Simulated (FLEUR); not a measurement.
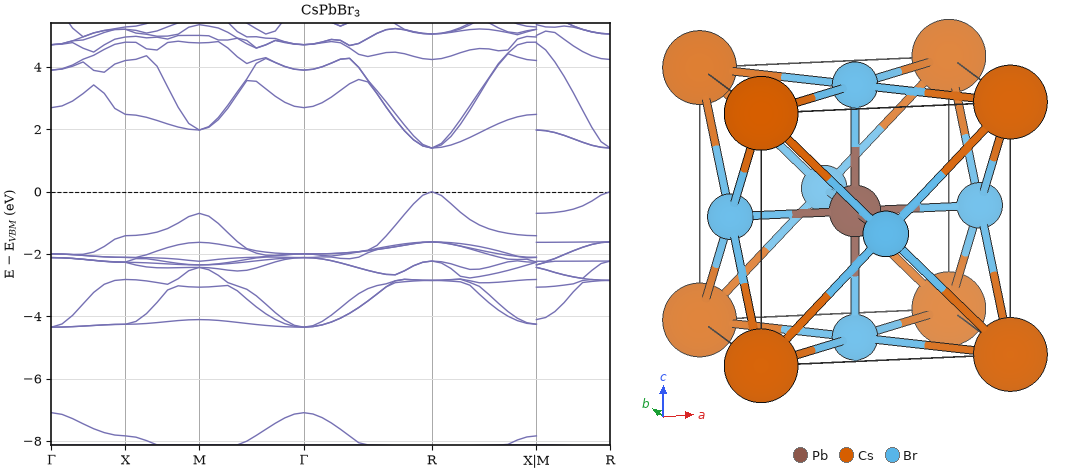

Band structure, beside the structure. Energies are counted from the top of the valence band.

System: cubic perovskite-type CsPbBr₃, space group Pm-3m (No. 221), 5 atoms in the cell.

```cif
data_structure
_symmetry_space_group_name_H-M 'Pm-3m'
_symmetry_Int_Tables_number 221
_cell_length_a 5.8700
_cell_length_b 5.8700
_cell_length_c 5.8700
_cell_angle_alpha 90.000
_cell_angle_beta 90.000
_cell_angle_gamma 90.000
_cell_volume 202.26
loop_
_atom_site_label
_atom_site_type_symbol
_atom_site_symmetry_multiplicity
_atom_site_Wyckoff_symbol
_atom_site_fract_x
_atom_site_fract_y
_atom_site_fract_z
_atom_site_occupancy
Pb1 Pb 1 b 0.50000 0.50000 0.50000 1
Cs1 Cs 1 a 0.00000 0.00000 0.00000 1
Br1 Br 3 c 0.50000 0.50000 0.00000 1
```

Computed with FLEUR MaX-R8.1 (later development tree): LDA, all-electron, no spin polarisation, no spin-orbit coupling, 5×5×5 k mesh, Fermi-Dirac smearing of 0.05 eV.

Q: What does the band structure say about the gap?

A: A semiconductor. The gap along this path is 1.40 eV and direct: both edges lie at R.

Q: What are the direct gaps at X, Γ and R?

A: The direct gaps are 3.89 eV at X, 4.69 eV at Γ and 1.40 eV at R.

Spin-orbit coupling is left out, which matters for Pb and Br. CsPbBr3 is cubic only at high temperature; at room temperature it is distorted.

Cost: the LDA band structure behind this (5 atoms in its input) took 2.7 min of wall time on 4 MPI ranks of Arm Neoverse V2. The command was `inpgen -f crystal.txt -profile fastHighL; mpirun -n 4 fleur_MPI -pe_per_kpt 1; mpirun -n 4 fleur_MPI -pe_per_kpt 1 (bands)`. The host was shared, so the time is rough.
